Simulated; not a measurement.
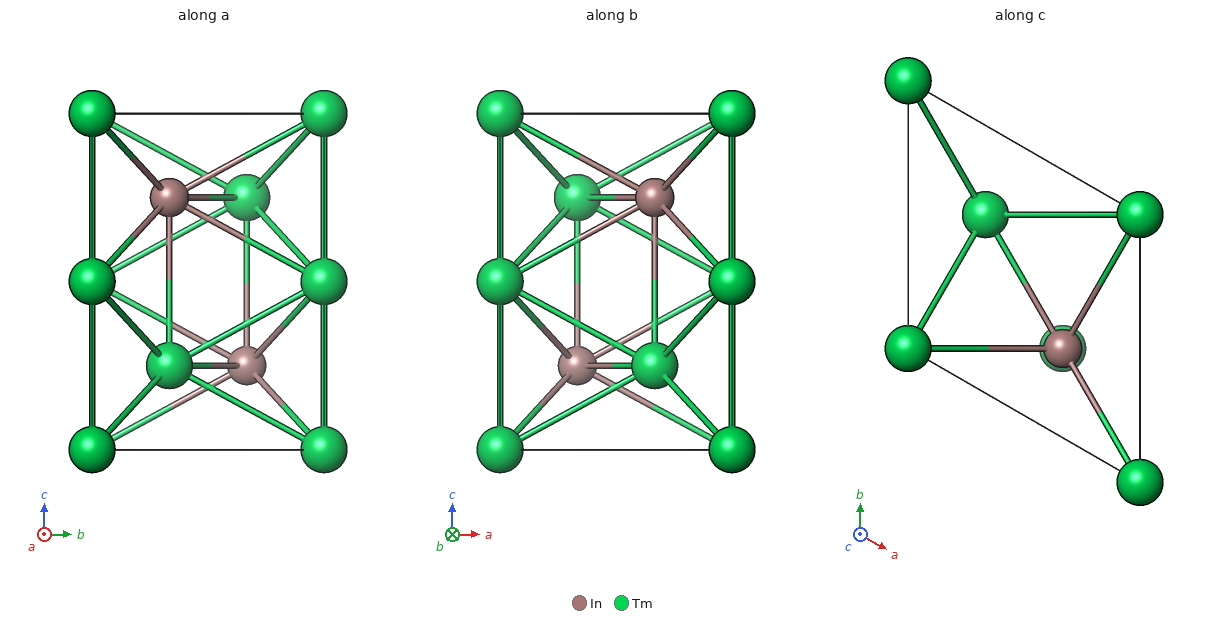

Crystal structure, ball-and-stick style, seen along the a axis, along the b axis and along the c axis. The edges of the conventional unit cell are marked.

The composition is Tm$_{2}$In.

> Which prototype does it follow?

Ni₂In type.

> Describe the connectivity.

The bonds build a three-dimensional framework.

This is a structure as deposited in the Crystallography Open Database, scaled to 98.7 % of the listed volume, not relaxed. It went into a calculation with the program.

At this level of theory the cell isn't at rest (compressed, at 8 GPa), so its distances can differ from those at equilibrium, the more so the softer the solid.

Time and hardware: the run behind this (6 atoms in its input) took 4.1 min on one thread (processor not recorded). The program was a development build.
